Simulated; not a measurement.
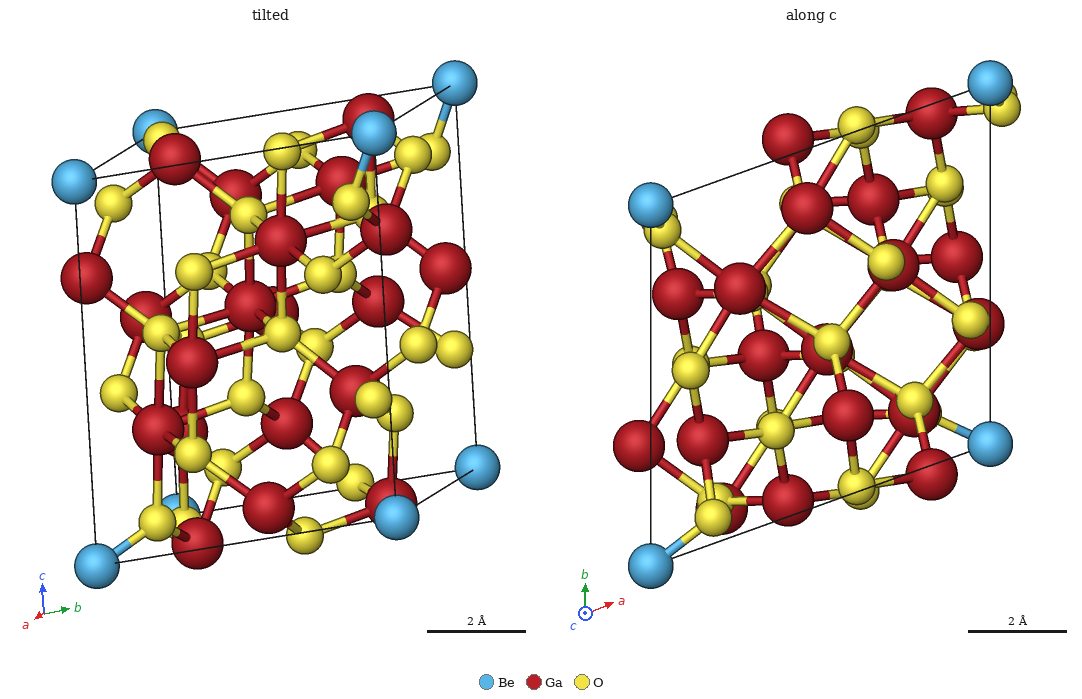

Crystal structure, ball-and-stick style, seen slightly off an axis and along the c axis. One simulation cell is framed, with atoms on its boundary repeated. Cell: a = 7.639 Å, b = 7.757 Å, c = 8.519 Å, α = 72.52°, β = 75.43°, γ = 67.19°.

- The formula is BeGa$_{15}$O$_{24}$.
- Its symmetry is the lowest possible, P1.
- Cell content: 1 Be, 15 Ga, 24 O, that is 1 formula unit.
- Each Be atom has three O at about 1.6 to 1.7 Å around it.
- The bonds build a three-dimensional framework.

Provenance: a structure listed in the Materials Project, repeated into a supercell with a point defect put in. The atoms were relaxed in a fixed cell with DFT PBE, scalar-relativistic, plane waves, PAW.

Cost: the PBE relaxation behind this (40 atoms in its input) took 43 s (wall time) on 8 threads of Arm Neoverse V2, with a peak memory of 2 GiB. The host was shared, and the program was a development build.
